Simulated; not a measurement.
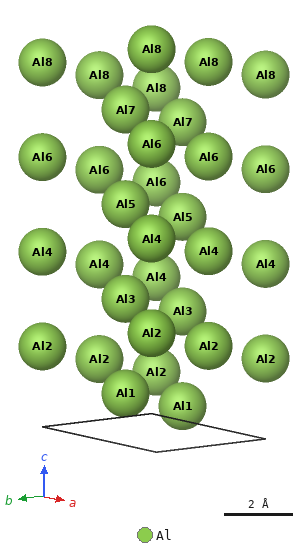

The starting point is a (1 1 0) slab of Al as cut from the relaxed bulk. The picture is a spheres-only view of the 2 × 1 repeat of the cell, outlined in the plane, without the vacuum, seen from a free direction.

Level of theory: DFT PBE, scalar-relativistic, plane waves, PAW. Set-up: plane-wave cutoff 420 eV; occupations gaussian; smearing width 0.1 eV; no spin polarisation. The k-mesh is chosen for each cell (12×9×24, 12×9×1).

Now this is done to it. The atoms of the slab are relaxed at the bulk's in-plane cell.

**Predict the response.**

The surface energy (mean of the two faces) falls from 0.98 to 0.96 J/m². The top spacing, between the Al and Al planes, goes from 1.43 to 1.31 Å (−8.5 %), the bottom one (Al to Al) from 1.43 to 1.31 Å (−8.5 %). The cell doesn't change. The largest moves relative to the layer's centre, 0.085 Å, are those of Al2 and Al7. Al7 goes along the normal (+c). Near-neighbour distances before and after: Al–Al 2.857 → 2.799 to 2.907 Å.

Drawn alike, the variant:

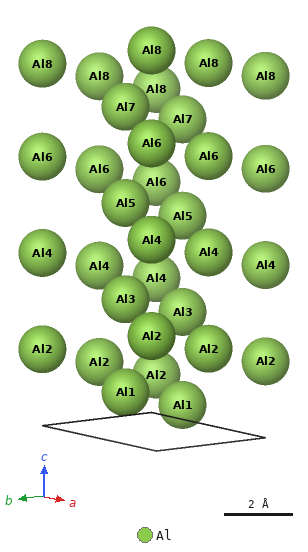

Wall time of the runs, where recorded: PBE single point (2 runs), 5.9 to 29 s each; PBE relaxation (8 atoms), 87 s. They ran on one thread of Intel Xeon Platinum 8259CL (Skylake/Cascade Lake). The times give a sense of scale, and aren't a controlled comparison. The hosts were shared, so the times are rough. The program was a development build.
